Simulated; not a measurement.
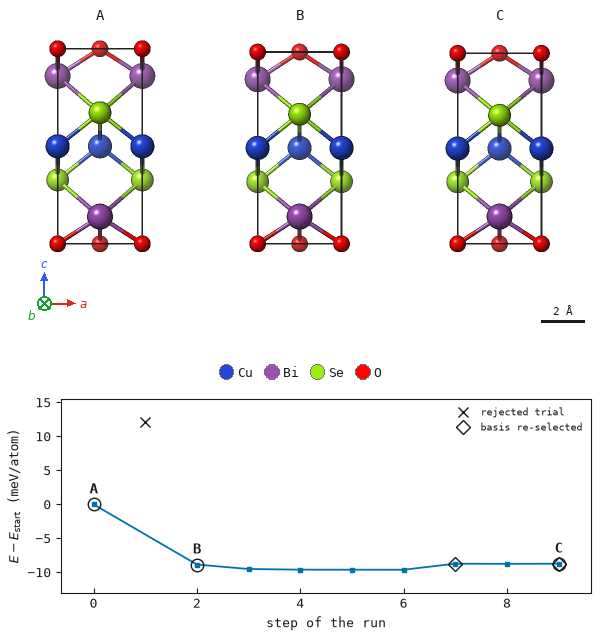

Frames of a relaxation of solid CuBiSeO (set up in P4/nmm), marked on the history of the run. The picture is a ball-and-stick view of the cell of the calculation, seen along the b axis.

Case: relaxed again under DFT PBE+D3(BJ), scalar-relativistic, plane waves, PAW.

Theory: DFT PBE+D3(BJ), scalar-relativistic, plane waves, PAW.

Input
```yaml
crystal:
  lattice:
    - [3.9536982682, 0.0, 0.0]
    - [0.0, 3.9536982682, 0.0]
    - [0.0, 0.0, 9.1051497192]
  atoms:
    - { symbol: Cu, position: [0.0, 0.0, 0.5] }
    - { symbol: Cu, position: [0.5, 0.5, 0.5] }
    - { symbol: Bi, position: [0.0, 0.5, 0.8605673664] }
    - { symbol: Bi, position: [0.5, 0.0, 0.1394326336] }
    - { symbol: Se, position: [0.5, 0.0, 0.6724786401] }
    - { symbol: Se, position: [0.0, 0.5, 0.3275213599] }
    - { symbol: O, position: [0.5, 0.5, 0.0] }
    - { symbol: O, position: [0.0, 0.0, 0.0] }
basis:
  ecutwfc: 420
kpoints:
  mp_grid: { grid: [10, 10, 4] }
hamiltonian:
  xc: pbe
  dispersion: d3bj
scf:
  occupations: { method: gaussian, width: 0.01 }
output:
  forces: true
  stress: true
  eigenvalues: true
relax:
  adjacent_minimum: "off"
  f_tol: 0.005
  max_steps: 50
  cell: { stress_tol: 0.05 }
```

Command:
```bash
dft run input.yaml --threads 2 --pin off --max-ram 5120MiB --backend cpu --events-out ev --progress --plain --runs-dir out
```

Describe the path.

Answer. The largest moves relative to the cell, 0.031 Å, are those of Bi3 and Bi4. Bi4 goes along +c. By element the largest moves are Bi 0.031 Å, Se 0.018 Å. O and Cu stay in place. The volume changes by −4.4 %, with a = b 3.954 → 3.912 Å (−1.1 %), c 9.105 → 8.893 Å (−2.3 %). Some distances before and after: Bi3–Se5 3.279 → 3.207 Å, Cu1–Se5 2.525 → 2.497 Å, Bi3–O7 2.349 → 2.332 Å. The space group stays P4/nmm (No. 129). The energy falls by 8.7 meV per atom in 6 accepted moves (9 points after the start). The largest force component goes from 0.025 to 0.00012 eV/Å. The pressure goes from −3.41 to 0.00 GPa. The line search rejected the trial step at point 1 of the run, counted from 0. At 2 points the geometry stayed and the basis and grid were re-selected for the new cell (energy shift of 0.9 meV per atom at most each time). Cost: 63 s on 2 threads of AMD EPYC 9B45 (Zen 5) (shared host), peak memory 0.86 GiB. Energy changes below include the shifts from bases selected anew. From step 0 to 2: Se atoms move most (0.03 Å), volume −3.6 %, energy −8.8 meV per atom. From step 2 to 9: volume −0.9 %, energy +0.1 meV per atom.
